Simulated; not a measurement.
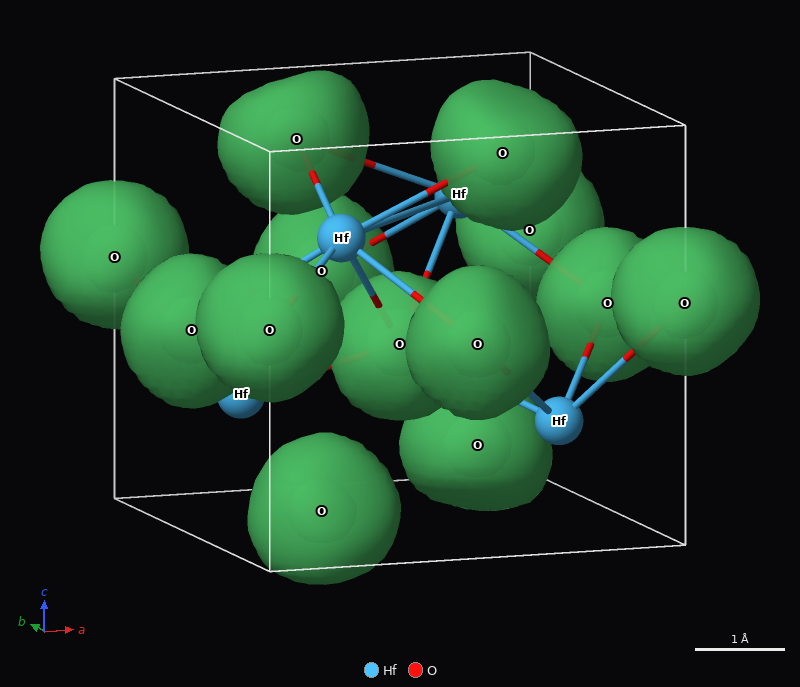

Figure. HfO$_{2}$. Isosurface of the electron localisation function at 0.7 (green), seen slightly off an axis. Only the valence region is drawn (cores and ρ < 0.01 e/Å³ removed). Sticks mark near contacts.

Space group P2₁2₁2; a cell that goes back to a database of computed crystals (as listed there, or changed since), not necessarily the ambient phase; not relaxed (largest force 0.7 eV/Å); computed pressure about 30 GPa in this cell.

These are results of an electronic-structure code, Kohn-Sham DFT of a periodic cell, PBE, built-in PAW, not measurements.

Core electrons are frozen (PAW), and the valence fields are smoothed inside the atomic spheres.

```yaml
crystal:
  lattice:
    - [4.97661, 0.00000, 0.00000]
    - [0.00000, 5.05943, 0.00000]
    - [0.00000, 0.00000, 4.79104]
  atoms:
    - { symbol: Hf, position: [0.22259, 0.78180, 0.27207] }
    - { symbol: Hf, position: [0.72259, 0.71820, 0.72793] }
    - { symbol: Hf, position: [0.77741, 0.21820, 0.27207] }
    - { symbol: Hf, position: [0.27741, 0.28180, 0.72793] }
    - { symbol: O, position: [0.18682, 0.16365, 0.10453] }
    - { symbol: O, position: [0.68682, 0.33635, 0.89547] }
    - { symbol: O, position: [0.81318, 0.83635, 0.10453] }
    - { symbol: O, position: [0.31318, 0.66365, 0.89547] }
    - { symbol: O, position: [0.00000, 0.50000, 0.48905] }
    - { symbol: O, position: [0.50000, 0.00000, 0.51095] }
    - { symbol: O, position: [0.00000, 0.00000, 0.57562] }
    - { symbol: O, position: [0.50000, 0.50000, 0.42438] }
```

What do the ELF domains correspond to?

Answer. At this value the surface marks out eight regions wrapped around O (the valence shell of each), counted in one cell of 12 atoms. Regions shared between cells count once.

Values along some short contacts:
Hf–O (1.95 Å): the ELF peaks at about 0.80 in the valence shell of O, 0.6 Å from its nucleus, and drops to about 0.20 between the two atoms: no shared electron pair shows on this line. Hf–Hf (3.13 Å): the ELF is about 0.05 at the midpoint; no localised pair shows between them.

Metal or insulator at this level of theory?

Answer. It is gapped, with a Kohn–Sham gap of 4.0 eV on the k-point mesh (the band edges may lie off the mesh, which would make the gap smaller).

Run time: the PBE single point behind this (12 atoms in its input) took 19 s of wall time on 4 threads of Arm Neoverse V1, with a peak memory of 0.69 GiB. Launch command: `dft run input.yaml --threads 4 --pin off --max-ram 11264MiB --backend cpu --events-out ev --progress --plain --runs-dir out`. The host was shared with other jobs. The program was a development build.
